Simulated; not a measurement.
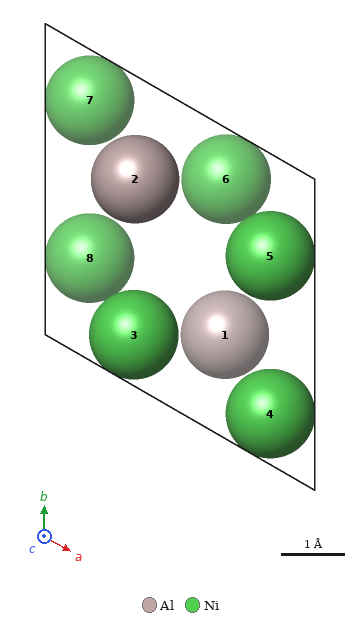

The starting structure (spheres-only view of the cell of the calculation, along the c axis; atoms are numbered from 1 in the order of the input). An atom can appear more than once, as a periodic image.

Run report: AlNi₃, geometry relaxation (part 1 of 2)

- system: AlNi₃ (8 atoms in the cell)
- method: DFT PBEsol, scalar-relativistic, plane waves, PAW, spin-polarised

The structure derives from a Materials Project entry. Figures and captions count atoms from 1; the log counts them from 0 in places.

Output
```
Engine: dft, x86_64-unknown-linux-gnu
Pseudopotentials: kind: paw
Pseudopotential: Al, paw, valence charge 3, recommended cutoff 420 eV (normal), Al.paw
Pseudopotential: Ni, paw, valence charge 18, recommended cutoff 420 eV (normal), Ni.paw
Functional definition: PBEsol
  exchange = pbesol_x
  correlation = pbesol_c
Crystal: 8 atoms, lattice volume = 87.793 Å³
Basis set: ecut = 420 eV, 1687 PW (Γ), exchange–correlation on 72×72×60 points (8 copies of the dense FFT grid, shifted against one another)
Bands: 70, of which v1, the nominal top of the filled ones, is band 57 counted from 1 (56 counted from 0)
Symmetry: 24 space group operations
Space group: P63/mmc (ITA 194), of the structure as read, at distance tolerance 4.4e-5 Å
Magnetic group: BNS 194.263 (UNI 1493), of the structure as read, at distance tolerance 4.4e-5 Å
k-points: 114 of 1440
Non-local potential: Al, projectors of the file, l = 0: 2, l = 1: 2, l = 2: 1
Non-local potential: Ni, projectors of the file, l = 0: 3, l = 1: 2, l = 2: 3, l = 3: 1
PAW form: soft (Blöchl's): semilocal exchange-correlation on the pseudo side does not see the compensation charge
PAW frozen core: Al, regenerated for the run's functional, and the local potential with it (the file was generated under x = pbe(κ = 0.804, μ = 0.2195149727645171), c = pbe(β = 0.06672455060314922))
PAW frozen core: Ni, regenerated for the run's functional, and the local potential with it (the file was generated under x = pbe(κ = 0.804, μ = 0.2195149727645171), c = pbe(β = 0.06672455060314922))
PAW one-centre angular grid: Al, 110 points (default); XC on 64 Gauss nodes
PAW one-centre angular grid: Ni, 590 points (default); XC on 64 Gauss nodes
Initial density: superposition of atomic densities (chi_scale 0.1, normalization cell)
Starting moments: Σ|m| = 1.26 μB on 6 of 8 sites
Initial wavefunctions: pseudopotential atomic-orbital guess
Functional: x = pbesol(κ = 0.804, μ = 0.12345679012345678), c = pbesol(β = 0.046)
SCF iter   1: F=—  HF=-35876.728947 eV  |F-HF|=—  |Δ(HF+E_count)|=         —  Δρ=5.59e-2 (↑5.59e-2 ↓4.32e-2)  dr2=4.88e0  dr2_m=3.92e-2  M=-1.256 μB ∫|m|=1.399 μB  β_m=0.30  ethr=3.10e-3  ⟨swp⟩=5.2  Hψ=54268  notcnv=0  defer=304
Mixer restart at iter 1: flushing history
preconditioner: auto → Kerker (q_TF=auto, 2.850 Å⁻¹)  [metal: Δε(μ)=0.001 eV  Ē_g=7.073 eV  σ=0.100 eV  W_gap=0.01  n_scr=26 (ndim 8)  ℏωp=32.2 eV  f_vac=0.000  D(μ)=9.18/eV (n_scr^D=136)]
spin=Collinear: Kerker preconditioning applied to the charge; magnetization (m = ρ↑ − ρ↓) channel mixes plain (no charge-response kernel on spin).
SCF iter   2: F=—  HF=-35875.487395 eV  |F-HF|=—  |Δ(HF+E_count)|=    1.24e0  Δρ=2.03e-2 (↑1.69e-2 ↓2.03e-2)  dr2=7.28e-1  dr2_m=3.03e-2  M=-1.281 μB ∫|m|=1.458 μB  β_m=0.29  ethr=3.10e-3  ⟨swp⟩=2.0  Hψ=25854  notcnv=0  defer=1261
SCF iter   3: F=—  HF=-35877.653888 eV  |F-HF|=—  |Δ(HF+E_count)|=    2.17e0  Δρ=1.82e-2 (↑1.40e-2 ↓1.82e-2)  dr2=7.29e-1  dr2_m=1.98e-2  M=-1.282 μB ∫|m|=1.476 μB  β_m=0.56  ethr=6.38e-4  ⟨swp⟩=2.8  Hψ=23081  notcnv=0  defer=1264
SCF iter   4: F=—  HF=-35881.714720 eV  |F-HF|=—  |Δ(HF+E_count)|=    4.06e0  Δρ=2.05e-2 (↑2.05e-2 ↓2.02e-2)  dr2=1.32e0  dr2_m=4.73e-4  M=-1.186 μB ∫|m|=1.437 μB  β_m=0.76  ethr=6.38e-4  ⟨swp⟩=2.3  Hψ=24845  notcnv=0  defer=1262
SCF iter   5: F=—  HF=-35882.420727 eV  |F-HF|=—  |Δ(HF+E_count)|=   7.06e-1  Δρ=2.84e-3 (↑2.84e-3 ↓2.81e-3)  dr2=5.85e-2  dr2_m=2.13e-4  M=-1.063 μB ∫|m|=1.305 μB  β_m=0.91  ethr=6.38e-4  ⟨swp⟩=2.7  Hψ=27706  notcnv=0  defer=1409
SCF iter   6: F=—  HF=-35882.410969 eV  |F-HF|=—  |Δ(HF+E_count)|=         —  Δρ=4.87e-3 (↑4.11e-3 ↓4.87e-3)  dr2=4.14e-2  dr2_m=1.27e-4  M=-1.027 μB ∫|m|=1.257 μB  β_m=0.91  ethr=5.13e-5  ⟨swp⟩=2.0  Hψ=25237  notcnv=0  defer=1409
Mixer restart at iter 6: flushing history
SCF iter   7: F=—  HF=-35882.442926 eV  |F-HF|=—  |Δ(HF+E_count)|=   3.20e-2  Δρ=6.57e-3 (↑6.57e-3 ↓5.24e-3)  dr2=5.94e-2  dr2_m=4.02e-4  M=-1.001 μB ∫|m|=1.225 μB  β_m=0.47  ethr=3.63e-5  ⟨swp⟩=2.0  Hψ=31444  notcnv=0  defer=1432
SCF iter   8: F=—  HF=-35882.418667 eV  |F-HF|=—  |Δ(HF+E_count)|=   2.43e-2  Δρ=7.06e-4 (↑7.06e-4 ↓5.40e-4)  dr2=3.62e-4  dr2_m=1.50e-5  M=-1.021 μB ∫|m|=1.247 μB  β_m=0.75  ethr=3.63e-5  ⟨swp⟩=2.0  Hψ=24251  notcnv=0  defer=1430
SCF iter   9: F=—  HF=-35882.418291 eV  |F-HF|=—  |Δ(HF+E_count)|=   3.76e-4  Δρ=2.50e-4 (↑1.59e-4 ↓2.50e-4)  dr2=4.25e-5  dr2_m=5.13e-6  M=-1.028 μB ∫|m|=1.253 μB  β_m=0.87  ethr=3.17e-7  ⟨swp⟩=2.4  Hψ=28536  notcnv=0  defer=1414
SCF iter  10: F=—  HF=-35882.418317 eV  |F-HF|=—  |Δ(HF+E_count)|=   2.55e-5  Δρ=4.35e-5 (↑4.35e-5 ↓3.00e-5)  dr2=1.88e-6  dr2_m=1.59e-7  M=-1.027 μB ∫|m|=1.252 μB  β_m=0.94  ethr=3.73e-8  ⟨swp⟩=2.0  Hψ=26643  notcnv=0  defer=1406
SCF iter  11: F=—  HF=-35882.418317 eV  |F-HF|=—  |Δ(HF+E_count)|=   7.18e-7  Δρ=1.88e-5 (↑1.88e-5 ↓1.45e-5)  dr2=7.03e-7  dr2_m=5.21e-9  M=-1.027 μB ∫|m|=1.252 μB  β_m=0.97  ethr=1.65e-9  ⟨swp⟩=1.7  Hψ=22011  notcnv=0  defer=1406
SCF iter  12: F=—  HF=-35882.418317 eV  |F-HF|=—  |Δ(HF+E_count)|=   5.18e-8  Δρ=3.28e-6 (↑3.28e-6 ↓2.69e-6)  dr2=2.12e-8  dr2_m=1.30e-10  M=-1.027 μB ∫|m|=1.253 μB  β_m=0.98  ethr=6.16e-10  ⟨swp⟩=2.1  Hψ=19865  notcnv=0  defer=1406
SCF iter  13: F=-35882.418317 eV  HF=-35882.418317 eV  |F-HF|=1.00e-8  |Δ(HF+E_count)|=   1.74e-9  Δρ=2.96e-6 (↑2.96e-6 ↓1.70e-6)  dr2=1.27e-8  dr2_m=3.54e-10  M=-1.027 μB ∫|m|=1.252 μB  ethr=1.86e-11  ⟨swp⟩=7.8  Hψ=68725  notcnv=0
SCF 1 converged in 13 iterations: F = -35882.418317 eV  dr2 = 1.27e-8
  greatest PAW one-centre occupation: 1.001 electrons in one spin orbital (limit 2), on the Ni atom at site 7 (counted from 0), in its partial waves of l = 1
relax step   1: F+E_penalty+E_count = -35882.41831737 eV  Δ(F+E_penalty+E_count) = +0.000e0 eV  max|allowed force component| = 1.034e-2 eV/Å  Δτ_max = 0.0000 Å  P = -1.073 GPa  Ω = 87.793 Å³  (13 SCF iters, dr2 threshold 1.00e-7 eV, accepted)
Crystal: 8 atoms, lattice volume = 87.545 Å³
Initial density: handed on by an earlier stage of this run
Starting moments: Σ|m| = 1.26 μB on 6 of 8 sites; this step starts from the density that it was given
Initial wavefunctions: those handed on with the density
iter 1 solved again at ethr=4.59e-7 eV; its pass at ethr=3.10e-3 eV (dr2=5.24e-4 eV) is discarded
SCF iter   1: F=—  HF=-35882.419933 eV  |F-HF|=—  |Δ(HF+E_count)|=         —  Δρ=5.01e-4 (↑5.01e-4 ↓4.33e-4)  dr2=5.26e-4  dr2_m=1.95e-6  M=-1.028 μB ∫|m|=1.253 μB  β_m=0.65  ethr=4.59e-7  ⟨swp⟩=2.0  Hψ=60757  notcnv=0
preconditioner: auto → none  [metal: Δε(μ)=0.003 eV  Ē_g=7.606 eV  σ=0.100 eV  W_gap=0.02  n_scr=8 (ndim 8)  ℏωp=32.2 eV  f_vac=0.001  D(μ)=8.72/eV (n_scr^D=118)]
SCF iter   2: F=—  HF=-35882.420133 eV  |F-HF|=—  |Δ(HF+E_count)|=   2.00e-4  Δρ=8.84e-4 (↑8.84e-4 ↓7.91e-4)  dr2=1.55e-3  dr2_m=2.12e-6  M=-1.026 μB ∫|m|=1.250 μB  β_m=0.26  ethr=4.59e-7  ⟨swp⟩=2.0  Hψ=28167  notcnv=0  recentre
SCF iter   3: F=—  HF=-35882.419762 eV  |F-HF|=—  |Δ(HF+E_count)|=   3.72e-4  Δρ=6.11e-5 (↑6.11e-5 ↓4.90e-5)  dr2=4.36e-6  dr2_m=4.09e-7  M=-1.027 μB ∫|m|=1.252 μB  β_m=0.47  ethr=4.59e-7  ⟨swp⟩=3.0  Hψ=30514  notcnv=0
SCF iter   4: F=—  HF=-35882.419804 eV  |F-HF|=—  |Δ(HF+E_count)|=   4.21e-5  Δρ=7.60e-5 (↑7.60e-5 ↓1.38e-5)  dr2=4.16e-6  dr2_m=9.58e-7  M=-1.026 μB ∫|m|=1.250 μB  β_m=0.62  ethr=3.82e-9  ⟨swp⟩=2.0  Hψ=27535  notcnv=0
SCF iter   5: F=—  HF=-35882.419821 eV  |F-HF|=—  |Δ(HF+E_count)|=   1.74e-5  Δρ=7.51e-5 (↑7.51e-5 ↓1.53e-5)  dr2=5.68e-6  dr2_m=8.42e-7  M=-1.025 μB ∫|m|=1.249 μB  β_m=0.58  ethr=3.65e-9  ⟨swp⟩=2.0  Hψ=22646  notcnv=0
SCF iter   6: F=—  HF=-35882.419838 eV  |F-HF|=—  |Δ(HF+E_count)|=   1.69e-5  Δρ=1.93e-5 (↑1.35e-5 ↓1.93e-5)  dr2=1.55e-7  dr2_m=1.73e-7  M=-1.023 μB ∫|m|=1.247 μB  β_m=0.75  ethr=3.65e-9  ⟨swp⟩=2.2  Hψ=27360  notcnv=0
SCF iter   7: F=—  HF=-35882.419840 eV  |F-HF|=—  |Δ(HF+E_count)|=   1.87e-6  Δρ=1.23e-5 (↑1.04e-5 ↓1.23e-5)  dr2=2.84e-7  dr2_m=3.27e-9  M=-1.022 μB ∫|m|=1.246 μB  β_m=0.82  ethr=1.36e-10  ⟨swp⟩=3.1  Hψ=33436  notcnv=0
iter 8 did not close the SCF: its close was put off for a magnetic moment that had not settled (scf_convergence_deferred on its scf_iter line)
SCF iter   8: F=-35882.419840 eV  HF=-35882.419840 eV  |F-HF|=6.81e-7  |Δ(HF+E_count)|=   4.91e-7  Δρ=2.28e-5 (↑2.28e-5 ↓1.37e-5)  dr2=7.88e-7  dr2_m=1.85e-8  M=-1.022 μB ∫|m|=1.246 μB  β_m=0.84  ethr=1.36e-10  ⟨swp⟩=2.0  Hψ=46045  notcnv=0
SCF iter   9: F=-35882.419840 eV  HF=-35882.419840 eV  |F-HF|=1.69e-8  |Δ(HF+E_count)|=   1.04e-7  Δρ=3.67e-6 (↑3.67e-6 ↓2.02e-6)  dr2=1.98e-8  dr2_m=6.13e-10  M=-1.022 μB ∫|m|=1.246 μB  ethr=1.36e-10  ⟨swp⟩=2.0  Hψ=45530  notcnv=0
SCF 2 converged in 9 iterations: F = -35882.419840 eV  dr2 = 1.98e-8
  greatest PAW one-centre occupation: 1.001 electrons in one spin orbital (limit 2), on the Ni atom at site 6 (counted from 0), in its partial waves of l = 1
relax step   2: F+E_penalty+E_count = -35882.41984013 eV  Δ(F+E_penalty+E_count) = -1.523e-3 eV  max|allowed force component| = 6.193e-3 eV/Å  Δτ_max = 0.0004 Å  P = -0.509 GPa  Ω = 87.545 Å³  energy of the carried Pulay correction = +8.460e-5 eV  (9 SCF iters, dr2 threshold 8.00e-7 eV, accepted)
Crystal: 8 atoms, lattice volume = 87.317 Å³
iter 1 solved again at ethr=4.18e-7 eV; its pass at ethr=3.10e-3 eV (dr2=4.76e-4 eV) is discarded
SCF iter   1: F=—  HF=-35882.420487 eV  |F-HF|=—  |Δ(HF+E_count)|=         —  Δρ=4.51e-4 (↑4.51e-4 ↓4.30e-4)  dr2=4.80e-4  dr2_m=2.34e-6  M=-1.022 μB ∫|m|=1.246 μB  β_m=0.65  ethr=4.18e-7  ⟨swp⟩=2.0  Hψ=60956  notcnv=0
preconditioner: auto → none  [metal: Δε(μ)=0.001 eV  Ē_g=7.626 eV  σ=0.100 eV  W_gap=0.01  n_scr=8 (ndim 8)  ℏωp=32.3 eV  f_vac=0.001  D(μ)=8.70/eV (n_scr^D=118)]
SCF iter   2: F=—  HF=-35882.420662 eV  |F-HF|=—  |Δ(HF+E_count)|=   1.75e-4  Δρ=8.41e-4 (↑8.41e-4 ↓7.29e-4)  dr2=1.38e-3  dr2_m=3.14e-6  M=-1.020 μB ∫|m|=1.243 μB  β_m=0.26  ethr=4.18e-7  ⟨swp⟩=2.0  Hψ=27976  notcnv=0  recentre
SCF iter   3: F=—  HF=-35882.420333 eV  |F-HF|=—  |Δ(HF+E_count)|=   3.29e-4  Δρ=7.93e-5 (↑7.93e-5 ↓6.26e-5)  dr2=5.46e-6  dr2_m=1.32e-6  M=-1.021 μB ∫|m|=1.244 μB  β_m=0.49  ethr=4.18e-7  ⟨swp⟩=3.0  Hψ=30955  notcnv=0
SCF iter   4: F=—  HF=-35882.420371 eV  |F-HF|=—  |Δ(HF+E_count)|=   3.76e-5  Δρ=8.49e-5 (↑8.49e-5 ↓1.38e-5)  dr2=4.72e-6  dr2_m=1.32e-6  M=-1.020 μB ∫|m|=1.242 μB  β_m=0.57  ethr=4.79e-9  ⟨swp⟩=2.1  Hψ=23897  notcnv=0
SCF iter   5: F=—  HF=-35882.420385 eV  |F-HF|=—  |Δ(HF+E_count)|=   1.44e-5  Δρ=7.25e-5 (↑7.25e-5 ↓1.03e-5)  dr2=4.15e-6  dr2_m=1.02e-6  M=-1.019 μB ∫|m|=1.242 μB  β_m=0.59  ethr=4.14e-9  ⟨swp⟩=2.0  Hψ=22759  notcnv=0
SCF iter   6: F=—  HF=-35882.420400 eV  |F-HF|=—  |Δ(HF+E_count)|=   1.51e-5  Δρ=1.90e-5 (↑9.45e-6 ↓1.90e-5)  dr2=8.33e-8  dr2_m=1.43e-7  M=-1.017 μB ∫|m|=1.240 μB  β_m=0.76  ethr=3.64e-9  ⟨swp⟩=2.4  Hψ=28650  notcnv=0
SCF iter   7: F=—  HF=-35882.420401 eV  |F-HF|=—  |Δ(HF+E_count)|=   6.74e-7  Δρ=9.69e-6 (↑9.09e-6 ↓9.69e-6)  dr2=2.03e-7  dr2_m=1.02e-9  M=-1.016 μB ∫|m|=1.238 μB  β_m=0.82  ethr=7.31e-11  ⟨swp⟩=2.8  Hψ=32351  notcnv=0
SCF iter   8: F=-35882.420401 eV  HF=-35882.420401 eV  |F-HF|=3.55e-7  |Δ(HF+E_count)|=   3.10e-7  Δρ=1.64e-5 (↑1.64e-5 ↓9.96e-6)  dr2=4.10e-7  dr2_m=9.18e-9  M=-1.017 μB ∫|m|=1.239 μB  ethr=7.31e-11  ⟨swp⟩=2.0  Hψ=46103  notcnv=0
SCF 3 converged in 8 iterations: F = -35882.420401 eV  dr2 = 4.10e-7
  greatest PAW one-centre occupation: 1.001 electrons in one spin orbital (limit 2), on the Ni atom at site 5 (counted from 0), in its partial waves of l = 1
relax step   3: F+E_penalty+E_count = -35882.42040080 eV  Δ(F+E_penalty+E_count) = -5.607e-4 eV  max|allowed force component| = 4.348e-4 eV/Å  Δτ_max = 0.0004 Å  P = +0.017 GPa  Ω = 87.317 Å³  energy of the carried Pulay correction = +1.625e-4 eV  (8 SCF iters, dr2 threshold 8.00e-7 eV, accepted)
Basis set: ecut = 420 eV, 1687 PW (Γ), exchange–correlation on 72×72×54 points (8 copies of the dense FFT grid, shifted against one another)
Initial wavefunctions: pseudopotential atomic-orbital guess (no wavefunctions were taken with the density)
iter 1 solved again at ethr=1.67e-8 eV; its pass at ethr=3.10e-3 eV (dr2=1.90e-5 eV) is discarded
SCF iter   1: F=—  HF=-35882.420246 eV  |F-HF|=—  |Δ(HF+E_count)|=         —  Δρ=3.61e-6 (↑3.61e-6 ↓3.29e-6)  dr2=8.52e-9  dr2_m=8.98e-11  M=-1.017 μB ∫|m|=1.238 μB  β_m=0.65  ethr=1.67e-8  ⟨swp⟩=4.0  Hψ=102022  notcnv=0
preconditioner: auto → none  [metal: Δε(μ)=0.003 eV  Ē_g=7.626 eV  σ=0.100 eV  W_gap=0.02  n_scr=8 (ndim 8)  ℏωp=32.3 eV  f_vac=0.001  D(μ)=8.72/eV (n_scr^D=118)]
SCF iter   2: F=—  HF=-35882.420249 eV  |F-HF|=—  |Δ(HF+E_count)|=   2.86e-6  Δρ=2.77e-6 (↑2.77e-6 ↓1.46e-6)  dr2=9.35e-9  dr2_m=5.80e-10  M=-1.017 μB ∫|m|=1.238 μB  β_m=0.65  ethr=7.48e-12  ⟨swp⟩=2.6  Hψ=29594  notcnv=0
SCF iter   3: F=—  HF=-35882.420249 eV  |F-HF|=—  |Δ(HF+E_count)|=   2.46e-8  Δρ=2.54e-6 (↑1.31e-6 ↓2.54e-6)  dr2=5.07e-9  dr2_m=4.26e-10  M=-1.017 μB ∫|m|=1.238 μB  β_m=0.54  ethr=7.48e-12  ⟨swp⟩=2.0  Hψ=27544  notcnv=0
SCF iter   4: F=—  HF=-35882.420249 eV  |F-HF|=—  |Δ(HF+E_count)|=   4.62e-9  Δρ=1.75e-6 (↑1.75e-6 ↓2.52e-7)  dr2=1.74e-9  dr2_m=6.72e-10  M=-1.017 μB ∫|m|=1.238 μB  β_m=0.77  ethr=4.44e-12  ⟨swp⟩=2.1  Hψ=23256  notcnv=0
SCF iter   5: F=—  HF=-35882.420249 eV  |F-HF|=—  |Δ(HF+E_count)|=   8.99e-9  Δρ=1.12e-6 (↑1.12e-6 ↓4.54e-7)  dr2=2.89e-9  dr2_m=1.91e-10  M=-1.017 μB ∫|m|=1.238 μB  β_m=0.60  ethr=1.53e-12  ⟨swp⟩=2.1  Hψ=25504  notcnv=0
SCF iter   6: F=—  HF=-35882.420249 eV  |F-HF|=—  |Δ(HF+E_count)|=   3.46e-9  Δρ=3.07e-7 (↑3.07e-7 ↓2.15e-7)  dr2=1.74e-10  dr2_m=5.62e-12  M=-1.017 μB ∫|m|=1.239 μB  β_m=0.66  ethr=1.53e-12  ⟨swp⟩=2.0  Hψ=27024  notcnv=0
SCF iter   7: F=—  HF=-35882.420249 eV  |F-HF|=—  |Δ(HF+E_count)|=   2.36e-9  Δρ=2.81e-7 (↑2.81e-7 ↓1.61e-7)  dr2=1.17e-10  dr2_m=3.83e-12  M=-1.017 μB ∫|m|=1.239 μB  β_m=0.83  ethr=1.00e-12  ⟨swp⟩=2.0  Hψ=22486  notcnv=0
SCF iter   8: F=—  HF=-35882.420249 eV  |F-HF|=—  |Δ(HF+E_count)|=  4.73e-10  Δρ=3.93e-8 (↑3.93e-8 ↓3.33e-8)  dr2=2.80e-12  dr2_m=1.85e-14  M=-1.017 μB ∫|m|=1.239 μB  β_m=0.91  ethr=1.00e-12  ⟨swp⟩=2.0  Hψ=21176  notcnv=0
SCF iter   9: F=-35882.420249 eV  HF=-35882.420249 eV  |F-HF|=1.46e-11  |Δ(HF+E_count)|=    0.00e0  Δρ=1.59e-8 (↑1.59e-8 ↓1.03e-8)  dr2=4.04e-13  dr2_m=7.57e-15  M=-1.017 μB ∫|m|=1.239 μB  ethr=1.00e-12  ⟨swp⟩=2.0  Hψ=45811  notcnv=0
SCF 4 converged in 9 iterations: F = -35882.420249 eV  dr2 = 4.04e-13
relax step   4: F+E_penalty+E_count = -35882.42024939 eV  Δ(F+E_penalty+E_count) = +1.514e-4 eV  max|allowed force component| = 3.775e-4 eV/Å  Δτ_max = 0.0000 Å  P = +0.019 GPa  Ω = 87.317 Å³  stress off target by 3.42e-2 GPa  SCF on the basis re-selected at this cell (its energy is not comparable with the rows above)  (9 SCF iters)
```

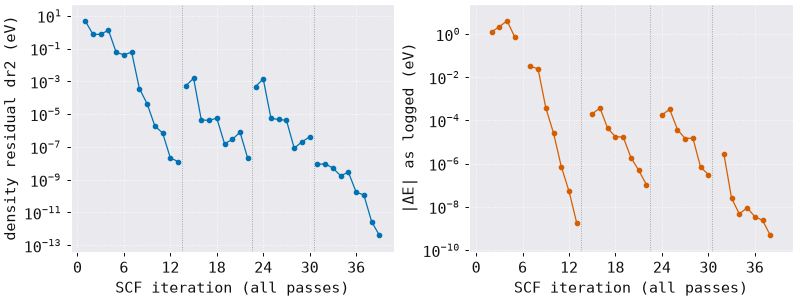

Convergence of the self-consistent field: density residual dr2 and size of the energy change against the SCF iteration. The dotted lines part the SCF passes of the relaxation: geometry steps, rejected trials and re-solves on a re-selected basis. The passes take 13, 9, 8 and 9 iterations.

Time and hardware: a run of the PBEsol cell relaxation behind this (8 atoms in its input) took 4.4 min (wall time) on 2 threads of Intel Xeon Platinum 8488C (Sapphire Rapids), with a peak memory of 1.2 GiB. Launch command: `dft run input.yaml --threads 2 --pin off --max-ram 5120MiB --backend cpu --events-out ev --progress --plain --runs-dir out`. The host was shared with other jobs. The program was a development build.
